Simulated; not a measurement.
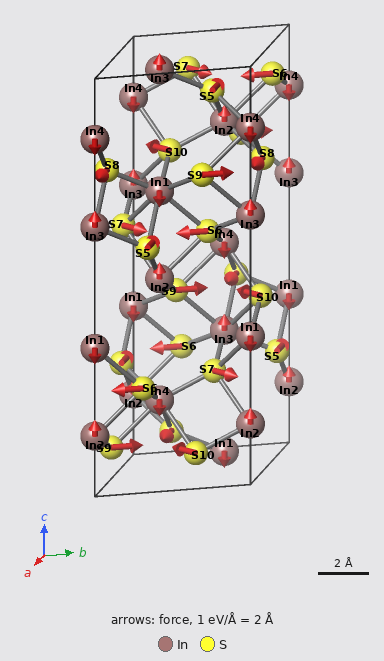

Starting geometry of a crystal of In₂S₃ (set up in R-3c) with the computed forces as red arrows. A ball-and-stick model of the conventional cell (3 times the calculation's cell), seen slightly off an axis. Lengths and directions refer to the drawn axes.

Case: the database's cell, atoms relaxed.

The calculation used DFT PBE, scalar-relativistic, plane waves, PAW.

Input
```yaml
crystal:
  lattice:
    - [3.2805, 1.8939975581, 5.8566666667]
    - [-3.2805, 1.8939975581, 5.8566666667]
    - [0.0, -3.7879951162, 5.8566666667]
  atoms:
    - { symbol: In, position: [0.355, 0.355, 0.355] }
    - { symbol: In, position: [0.145, 0.145, 0.145] }
    - { symbol: In, position: [0.645, 0.645, 0.645] }
    - { symbol: In, position: [0.855, 0.855, 0.855] }
    - { symbol: S, position: [0.56, 0.94, 0.25] }
    - { symbol: S, position: [0.25, 0.56, 0.94] }
    - { symbol: S, position: [0.94, 0.25, 0.56] }
    - { symbol: S, position: [0.44, 0.06, 0.75] }
    - { symbol: S, position: [0.75, 0.44, 0.06] }
    - { symbol: S, position: [0.06, 0.75, 0.44] }
basis:
  ecutwfc: 420
kpoints:
  mp_grid: { grid: [6, 6, 6] }
hamiltonian:
  xc: pbe
scf:
  occupations: { method: gaussian, width: 0.01 }
output:
  forces: true
  stress: true
  eigenvalues: true
relax:
  adjacent_minimum: "off"
  f_tol: 0.01
  max_steps: 40
```

Launched with:
```bash
dft run input.yaml --threads 2 --pin off --max-ram 5120MiB --backend cpu --events-out ev --progress --plain --runs-dir out
```

What follows when this structure is relaxed?

Answer. It isn't relaxed: the largest force vector, on S atoms, is 0.68 eV/Å. The atoms end up moving mostly along the starting forces (cosine between the two patterns 0.86). After 3 accepted moves (5 points after the start) the energy has fallen by 0.158 eV per cell of the calculation. The largest force component goes from 0.68 to 0.00037 eV/Å. The line search rejected the trial step at point 1 of the run, counted from 0. 1 step only repeated the SCF at the same geometry. The largest moves, 0.081 Å, are those of S5, S6, S7, S8, S9 and S10. S6 goes along −b. Largest moves by element: S 0.081 Å, In 0.015 Å. The cell doesn't change. Among the contacts that change: In1–S5 2.746 → 2.697 Å, In1–S10 2.513 → 2.548 Å. Bond angles that change, for instance: In1–S9–In2 120.5° → 117.2°, In3–S9–In4 84.4° → 87.2°, S5–In4–S10 163.1° → 160.8°. The space group stays R-3c (No. 167).

Cost: the PBE relaxation behind this (10 atoms in its input) took 71 s (wall time) on 2 threads of Arm Neoverse V1, with a peak memory of 0.68 GiB. The host was shared, and the program was a development build.
